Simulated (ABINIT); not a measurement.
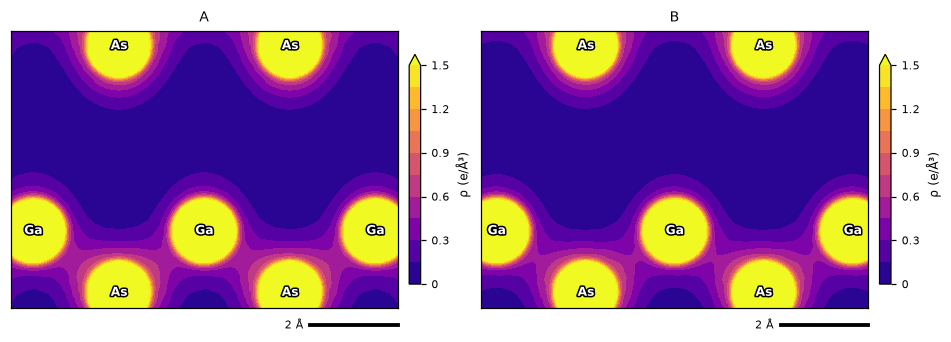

GaAs. The valence electron density of two cells that differ in size and shape, on the (101̄) plane of each (indices in the axes of the calculation cell), at one length scale and on one colour scale: B has 23.5 Å³ an atom and A 21.7.

Space group I-4m2.

These are results of Kohn-Sham DFT of a periodic cell, PBE, JTH PAW PBE v2.0 (ABINIT), not measurements.

The larger cell:

```cif
data_structure
_symmetry_space_group_name_H-M 'P 1'
_symmetry_Int_Tables_number 1
_cell_length_a 4.0785
_cell_length_b 4.0785
_cell_length_c 3.9978
_cell_angle_alpha 60.653
_cell_angle_beta 60.653
_cell_angle_gamma 58.695
_cell_volume 46.99
loop_
_atom_site_label
_atom_site_type_symbol
_atom_site_fract_x
_atom_site_fract_y
_atom_site_fract_z
_atom_site_occupancy
As1 As 0.75000 0.75000 0.75000 1
Ga1 Ga 0.00000 0.00000 0.00000 1
```

The smaller cell: a = 3.919 Å, b = 3.919 Å, c = 3.998 Å, α = 59.33°, β = 59.33°, γ = 61.34°.

> What does the compression do to the bonding and the properties?

From the larger cell to the smaller, the shortest Ga–As contact goes from 2.48 to 2.42 Å, and the density at its midpoint from 0.47 to 0.53 e/Å³; the pressure goes from 0.5 to 7 GPa.

Time and hardware: of two timed runs behind this (PBE single point; inputs of 2 atoms), the shorter took 41 s of wall time and the longer 42 s, on one thread of Arm Neoverse V1. Launch command: `abinit run.abi > log 2>&1`. The hosts were shared with other jobs.
